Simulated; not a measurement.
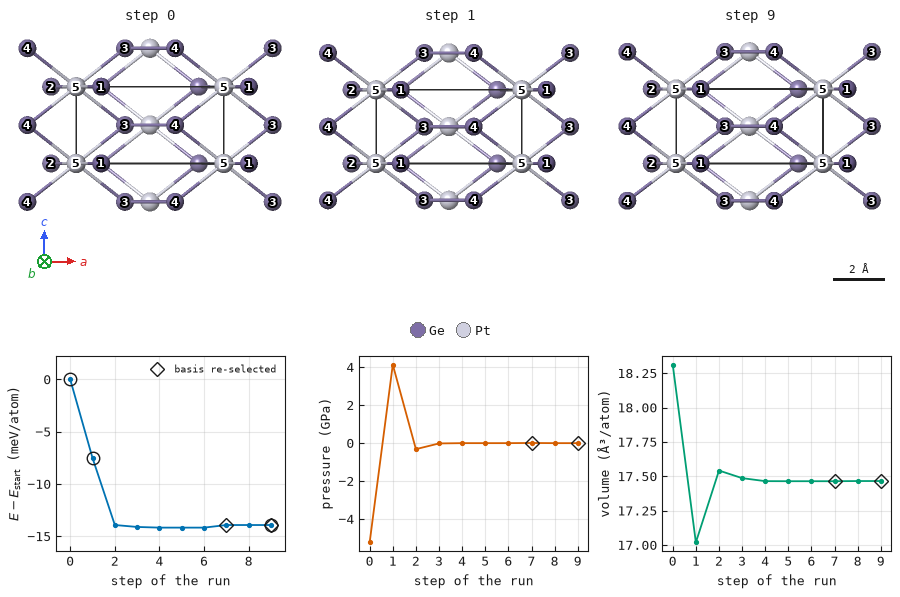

Frames of a relaxation of a crystal of Ge$_{2}$Pt (set up in Pnnm), marked on the history of the run. A ball-and-stick model of the cell of the calculation, seen along the b axis.

Case: relaxed under PBEsol.

Theory: DFT PBEsol, scalar-relativistic, plane waves, PAW. (plane-wave cutoff 420 eV; k-point mesh 6 × 6 × 12; occupations fermi dirac; smearing width 0.15 eV; no spin polarisation; cell and atoms relaxed; force threshold 0.001 eV/Å; at most 60 steps)

### What happens along the run?

After 7 accepted moves (9 points after the start) the energy has fallen by 13.9 meV per atom. Largest force component: 0.091 eV/Å at the start, under 0.0001 eV/Å at the end. The pressure goes from −5.23 to 0.00 GPa. At 2 points the geometry stayed and the basis and grid were re-selected for the new cell (energy shift of 0.2 meV per atom at most each time). The largest moves relative to the cell, 0.016 Å, are those of Ge atoms. Pt stays in place. The drawn cell changes as follows: a 5.801 → 5.765 Å (−0.6 %), b 6.280 → 6.215 Å (−1.0 %), c 3.016 → 2.925 Å (−3.0 %); the volume changes by −4.6 %. Among the contacts that change: Ge–Ge 2.542 → 2.502 Å, Ge–Pt 2.535 → 2.501 Å, Ge–Pt 2.568 → 2.542 Å. The space group stays Pnnm (No. 58). The run took 3.5 min on 2 threads of Arm Neoverse V1, on a shared host, peak memory 0.76 GiB. From step 0 to 1: volume −7.1 %, energy −7.5 meV per atom. From step 1 to 9: volume +2.6 %, energy −6.4 meV per atom.

```json
{"step": "0", "E − E(0), meV/atom": "0.00", "largest force component, eV/Å": "0.0912", "pressure, GPa": "-5.23", "volume, Å³/atom": "18.313", "note": ""}
{"step": "1", "E − E(0), meV/atom": "-7.51", "largest force component, eV/Å": "0.2730", "pressure, GPa": "4.13", "volume, Å³/atom": "17.019", "note": ""}
{"step": "2", "E − E(0), meV/atom": "-13.91", "largest force component, eV/Å": "0.0245", "pressure, GPa": "-0.32", "volume, Å³/atom": "17.542", "note": ""}
{"step": "3", "E − E(0), meV/atom": "-14.10", "largest force component, eV/Å": "0.0243", "pressure, GPa": "-0.02", "volume, Å³/atom": "17.487", "note": ""}
{"step": "4", "E − E(0), meV/atom": "-14.16", "largest force component, eV/Å": "0.0021", "pressure, GPa": "0.00", "volume, Å³/atom": "17.465", "note": ""}
{"step": "5", "E − E(0), meV/atom": "-14.16", "largest force component, eV/Å": "0.0003", "pressure, GPa": "0.00", "volume, Å³/atom": "17.465", "note": ""}
{"step": "6", "E − E(0), meV/atom": "-14.16", "largest force component, eV/Å": "0.0001", "pressure, GPa": "0.00", "volume, Å³/atom": "17.465", "note": ""}
{"step": "7", "E − E(0), meV/atom": "-13.92", "largest force component, eV/Å": "0.0001", "pressure, GPa": "0.01", "volume, Å³/atom": "17.465", "note": "same geometry, new basis"}
{"step": "8", "E − E(0), meV/atom": "-13.92", "largest force component, eV/Å": "0.0000", "pressure, GPa": "0.00", "volume, Å³/atom": "17.466", "note": ""}
{"step": "9", "E − E(0), meV/atom": "-13.92", "largest force component, eV/Å": "0.0000", "pressure, GPa": "0.00", "volume, Å³/atom": "17.466", "note": "same geometry, new basis"}
```
